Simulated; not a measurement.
MnV: several calculations on one system

## 1. Vibrations

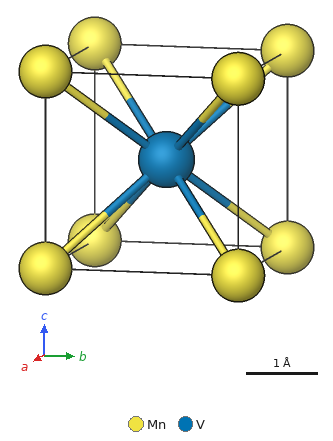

Lattice vibrations of solid MnV, space group Pm-3m (No. 221), at the zone centre. A ball-and-stick model of the cell of the calculation, seen slightly off an axis.

Theory: DFT LDA, scalar-relativistic, plane waves, PAW.

Input file:
```yaml
crystal:
  lattice:
    - [2.8111210679, 0.0, 0.0]
    - [0.0, 2.8111210679, 0.0]
    - [0.0, 0.0, 2.8111210679]
  atoms:
    - { symbol: Mn, position: [0.0, 0.0, 0.0] }
    - { symbol: V, position: [0.5, 0.5, 0.5] }
basis:
  ecutwfc: 420
kpoints:
  mp_grid: { grid: [14, 14, 14] }
hamiltonian:
  xc: lda
scf:
  occupations: { method: fermi_dirac, width: 0.15 }
output:
  eigenvalues: true
phonons:
  method: dfpt
  eigenvectors: true
```

Command:
```bash
dft run input.yaml --threads 1 --pin off --max-ram 3072MiB --backend cpu --events-out ev --progress --plain --runs-dir out
```

The frequencies depend somewhat on the k-mesh and the smearing.

### List the optical modes.

The calculation's cell holds 2 atoms, so there are 3 optical modes, in 1 level. The optical modes span T₁u. No level is unstable.

| level | symmetry | frequency (cm⁻¹) | activity |
| --- | --- | --- | --- |
| 1 | T₁u | 256 | infrared-active |

In this calculation the crystal has no gap, so free carriers would screen its infrared response.

The modes drawn as arrows (one member of each degenerate set):

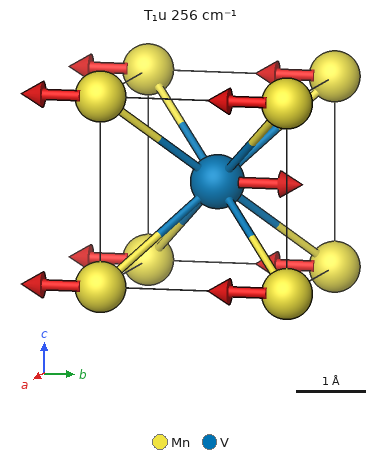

Limits of the set-up: an element that often carries a moment was run without spin polarisation.

## 2. Vibrations

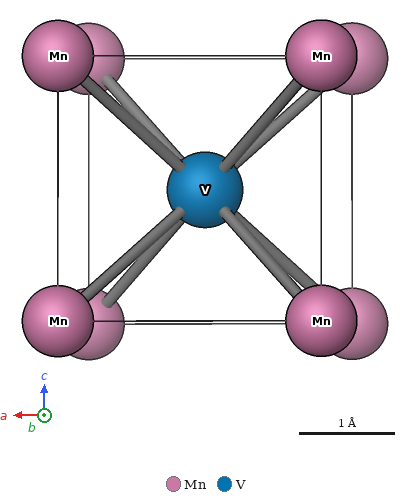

Normal modes of solid MnV relaxed at 6 GPa, at the zone centre. A ball-and-stick model of the cell of the calculation, seen from a free direction.

Computed with DFT LDA, scalar-relativistic, plane waves, PAW.

Input
```yaml
crystal:
  lattice:
    - [2.7918514865, 0.0, 0.0]
    - [0.0, 2.7918514865, 0.0]
    - [0.0, 0.0, 2.7918514865]
  atoms:
    - { symbol: Mn, position: [0.0, 0.0, 0.0] }
    - { symbol: V, position: [0.5, 0.5, 0.5] }
basis:
  ecutwfc: 420
kpoints:
  mp_grid: { grid: [16, 16, 16] }
hamiltonian:
  xc: lda
scf:
  occupations: { method: fermi_dirac, width: 0.15 }
output:
  eigenvalues: true
phonons:
  method: dfpt
  eigenvectors: true
```

Command:
```bash
dft run input.yaml --threads 1 --pin off --max-ram 3072MiB --backend cpu --events-out ev --progress --plain --runs-dir out
```

The frequencies depend somewhat on the k-mesh and the smearing.

Question: Which optical modes does it have, at what frequencies, and is it stable there?

Answer: The calculation's cell holds 2 atoms, so there are 3 optical modes, in 1 level. The optical modes span T₁u. No level is unstable.

| level | symmetry | frequency (cm⁻¹) | activity |
| --- | --- | --- | --- |
| 1 | T₁u | 267 | infrared-active |

In this calculation the crystal has no gap, so free carriers would screen its infrared response.

The modes drawn as arrows (one member of each degenerate set):

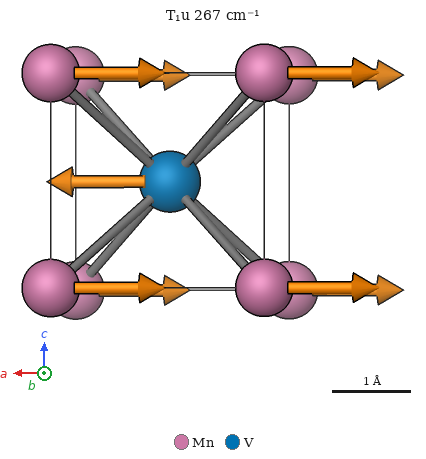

Limits of the set-up: an element that often carries a moment was run without spin polarisation.

## 3. One mode

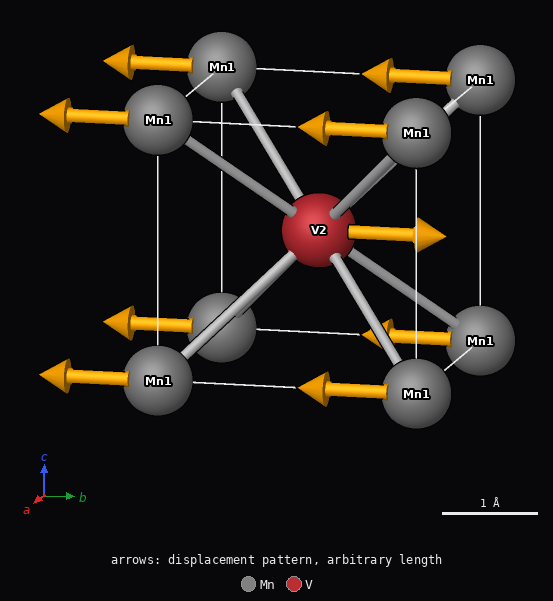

One vibrational mode of a crystal of MnV relaxed at 2 GPa at the zone centre. The orange arrows are the displacements of the atoms (eigenvector over the root of the mass), of arbitrary overall length and sign. A ball-and-stick model of the cell of the calculation, seen slightly off an axis.

Level of theory: DFT LDA, scalar-relativistic, plane waves, PAW.

Input
```yaml
crystal:
  lattice:
    - [2.8044622534, 0.0, 0.0]
    - [0.0, 2.8044622534, 0.0]
    - [0.0, 0.0, 2.8044622534]
  atoms:
    - { symbol: Mn, position: [0.0, 0.0, 0.0] }
    - { symbol: V, position: [0.5, 0.5, 0.5] }
basis:
  ecutwfc: 420
kpoints:
  mp_grid: { grid: [16, 16, 16] }
hamiltonian:
  xc: lda
scf:
  occupations: { method: fermi_dirac, width: 0.15 }
output:
  eigenvalues: true
phonons:
  method: dfpt
  eigenvectors: true
```

Launched with:
```bash
dft run input.yaml --threads 1 --pin off --max-ram 3072MiB --backend cpu --events-out ev --progress --plain --runs-dir out
```

The frequencies depend somewhat on the k-mesh and the smearing.

What mode is this, and where does it lie in the spectrum?

Answer. This is the T₁u mode (triply degenerate; one member of the set is drawn) at 7.79 THz, the only optical level, infrared-active by symmetry. The V sublattice moves against the Mn sublattice, along b; the kinetic energy is shared as V 52 %, Mn 48 %. In this calculation the crystal has no gap, so free carriers would screen its infrared response.

Limits of the set-up: an element that often carries a moment was run without spin polarisation.

## 4. One mode

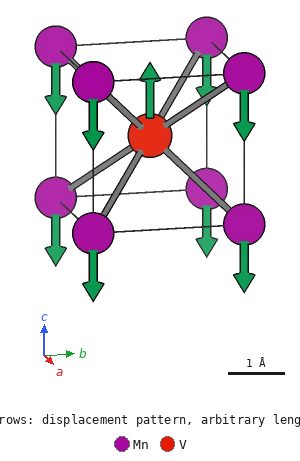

One vibrational mode of solid MnV at 0.98 times its rest volume at the zone centre. The green arrows give the relative displacements of the atoms. A ball-and-stick model of the cell of the calculation, seen slightly off an axis.

Computed with an electronic-structure code, DFT LDA, scalar-relativistic, plane waves, PAW. (plane-wave cutoff 420 eV; k-point mesh 14 × 14 × 14; occupations fermi dirac; smearing width 0.15 eV; no spin polarisation)

The frequencies depend somewhat on the k-mesh and the smearing.

**Give the symmetry, activity and frequency of this mode.**

This is the T₁u mode (triply degenerate; one member of the set is drawn) at 33.1 meV, the only optical level, infrared-active by symmetry. The V sublattice moves against the Mn sublattice, along c; the kinetic energy is shared as V 52 %, Mn 48 %. In this calculation the crystal has no gap, so free carriers would screen its infrared response.

Limits of the set-up: an element that often carries a moment was run without spin polarisation.

## 5. Softest mode

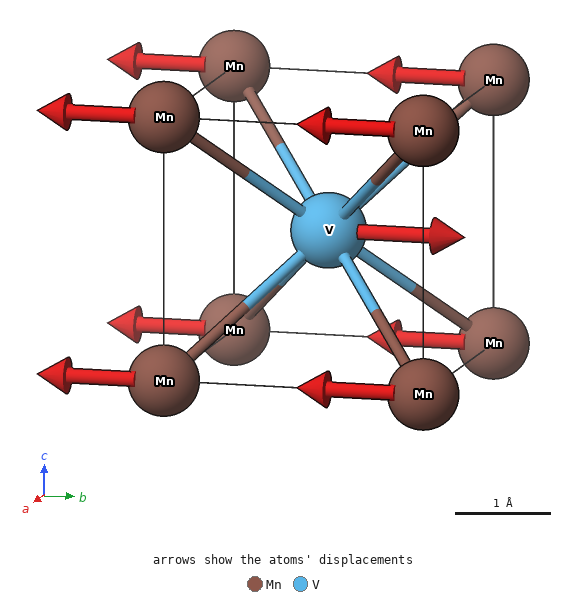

The lowest optical mode of a crystal of MnV at 1.02 times its rest volume, space group Pm-3m (No. 221), at the zone centre. The red arrows give the relative displacements of the atoms. Style: ball-and-stick. Shown: the cell of the calculation, slightly off an axis.

These are results of DFT LDA, scalar-relativistic, plane waves, PAW, not measurements. (plane-wave cutoff 420 eV; k-point mesh 14 × 14 × 14; occupations fermi dirac; smearing width 0.15 eV; no spin polarisation)

The frequencies depend somewhat on the k-mesh and the smearing.

> Is the structure stable against all modes at this point?

Yes: this softest mode has a real frequency, and so have all others here. That speaks for this wave vector alone: the rest of the zone isn't judged here. This is the T₁u mode (triply degenerate; one member of the set is drawn) at 245 cm⁻¹, the only optical level, infrared-active by symmetry. The V sublattice moves against the Mn sublattice, along b; the kinetic energy is shared as V 52 %, Mn 48 %. In this calculation the crystal has no gap, so free carriers would screen its infrared response.

Limits of the set-up: an element that often carries a moment was run without spin polarisation.

Run times: 5 timed runs behind this (LDA phonon) took 29 to 47 s of wall time each (median 31 s), on one thread of Arm Neoverse V2. The hosts were shared, and the program was a development build.
